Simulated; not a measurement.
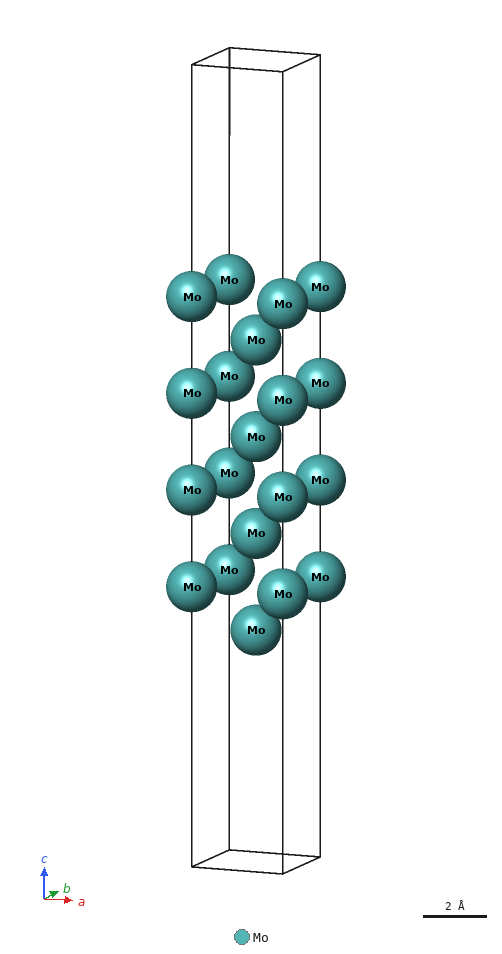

Structure drawing (spheres-only), viewed from a general direction. The lines enclose the simulation cell; boundary atoms appear with their images. Cell: a = 3.129 Å, b = 3.129 Å, c = 25.953 Å, α = 90.00°, β = 90.00°, γ = 90.00°.

- The element is molybdenum.
- The cell holds eight atoms.

Provenance: a structure as deposited in the Crystallography Open Database, from which, or from its relaxed cell, a slab was cut. Earlier steps of the study may have refined or changed the cell and positions. It went into a calculation with the program.

At this level of theory the cell isn't at rest (force components up to 1.7 eV/Å), so its distances can differ from those at equilibrium, the more so the softer the solid.

Timing: the PBEsol single point behind this (8 atoms in its input) took 51 s of wall time on one thread of Intel Xeon Platinum 8259CL (Skylake/Cascade Lake), with a peak memory of 0.63 GiB. The host was shared, and the program was a development build.
